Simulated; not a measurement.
System: a (001) slab cut from AlGaN2 (P3m1), unrelaxed, ended by N above and Ga below, 12 atoms in the cell.

```yaml
crystal:
  lattice:
    - [3.14668, 0.00000, 0.00000]
    - [-1.57334, 2.72510, 0.00000]
    - [0.00000, 0.00000, 28.32883]
  atoms:
    - { symbol: Ga, position: [0.66667, 0.33333, 0.26475] }
    - { symbol: N, position: [0.00000, 0.00000, 0.28812] }
    - { symbol: Al, position: [0.00000, 0.00000, 0.35512] }
    - { symbol: N, position: [0.66667, 0.33333, 0.37545] }
    - { symbol: Ga, position: [0.66667, 0.33333, 0.44465] }
    - { symbol: N, position: [0.00000, 0.00000, 0.46802] }
    - { symbol: Al, position: [0.00000, 0.00000, 0.53502] }
    - { symbol: N, position: [0.66667, 0.33333, 0.55535] }
    - { symbol: Ga, position: [0.66667, 0.33333, 0.62455] }
    - { symbol: N, position: [0.00000, 0.00000, 0.64792] }
    - { symbol: Al, position: [0.00000, 0.00000, 0.71492] }
    - { symbol: N, position: [0.66667, 0.33333, 0.73525] }
```

Method: DFT PBEsol, scalar-relativistic, plane waves, PAW, no spin polarisation, 9×9×1 k mesh, 420 eV cutoff, Gaussian smearing of 0.05 eV.

What does the potential across the slab give for the work function?

The work function is 7.48 eV at the right face and 4.40 eV at the left. The vacuum level is 3.09 eV higher at the right than at the left, so the slab carries a dipole along its normal; the ramp in the vacuum, at or near the edge of the plot, is the dipole correction that keeps each side flat. The outermost atoms are 13.3 Å apart, which leaves 15.0 Å of vacuum in a cell 28.3 Å high.

The atoms aren't at rest in this cell (largest force 2.0 eV/Å), so the relaxed material can differ.

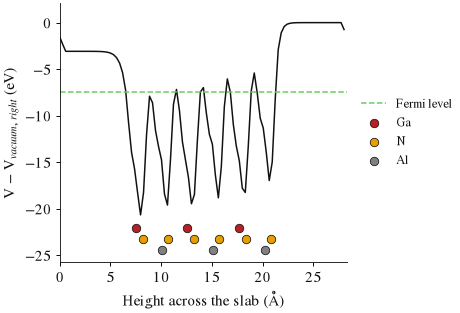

Plane-averaged electrostatic potential energy of an electron across the slab; circles at the bottom mark the heights of the atoms.

The PBEsol single point behind this (12 atoms in its input) took 25 s of wall time on one thread of Intel Xeon Platinum 8259CL (Skylake/Cascade Lake), with a peak memory of 0.54 GiB. The command was `dft run input.yaml --threads 1 --pin off --max-ram 2560MiB --backend cpu --events-out ev --progress --plain --runs-dir out`. The host was shared, so the time is rough. The program was a development build.
